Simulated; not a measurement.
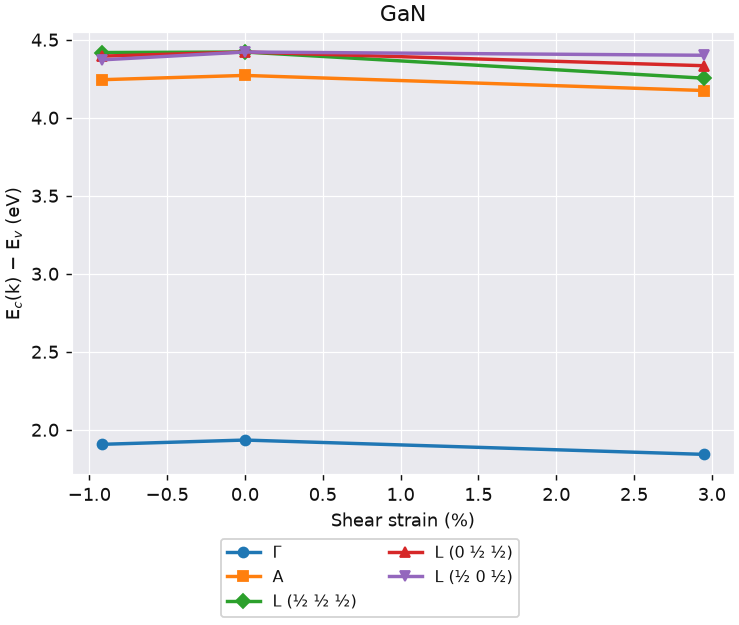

Lowest conduction level at each named k point, counted from the valence-band top at Γ.

System: wurtzite GaN, space group P6_3mc (No. 186), 4 atoms in the cell, relaxed with r2SCAN; unstrained, a = 3.183 Å, c = 5.184 Å (hexagonal axes). The cell is sheared in the xy plane (engineering strain), and the atoms are relaxed again with r2SCAN. Points keep the names of the unstrained cell; those that the strain makes unlike carry their reduced coordinates. PBE, built-in PAW set, no spin polarisation, no spin-orbit coupling, 12×12×6 k mesh, 420 eV cutoff, Fermi-Dirac smearing of 0.02 eV.

### How does the strain split the L points of the conduction band?

Unstrained, the L points are equivalent. At +2.95 % the lowest conduction level is 4.25 eV at L (½ ½ ½), 4.33 eV at L (0 ½ ½) and 4.40 eV at L (½ 0 ½) above the valence top, a splitting of 0.15 eV, or 50 meV for each 1 % of strain on average.

### Which of these conduction levels is lowest, and does that change?

The lowest is the one at Γ, over the whole range, so among these points the gap stays direct.

The values:
| strain | Γ (eV) | A (eV) | L (½ ½ ½) (eV) | L (0 ½ ½) (eV) | L (½ 0 ½) (eV) |
| --- | --- | --- | --- | --- | --- |
| −0.92 % | 1.91 | 4.24 | 4.42 | 4.39 | 4.37 |
| 0 % | 1.93 | 4.27 | 4.42 | 4.42 | 4.42 |
| +2.95 % | 1.84 | 4.17 | 4.25 | 4.33 | 4.40 |

The strain splits the twofold valence top at Γ, and levels count from its highest part. LDA, GGA and most meta-GGA functionals understate gaps. The usual form of GaN is wurtzite.

Time and hardware: 3 timed runs behind this (PBE single point; inputs of 4 atoms) needed 2.5 to 10 s of wall time each, on 4 threads of Arm Neoverse V1 or Arm Neoverse V2. Launch command: `dft run input.yaml --threads 4 --pin off --max-ram 5529MiB --backend cpu --events-out ev --progress --plain --runs-dir out`. The hosts were shared with other jobs. The program was a development build.
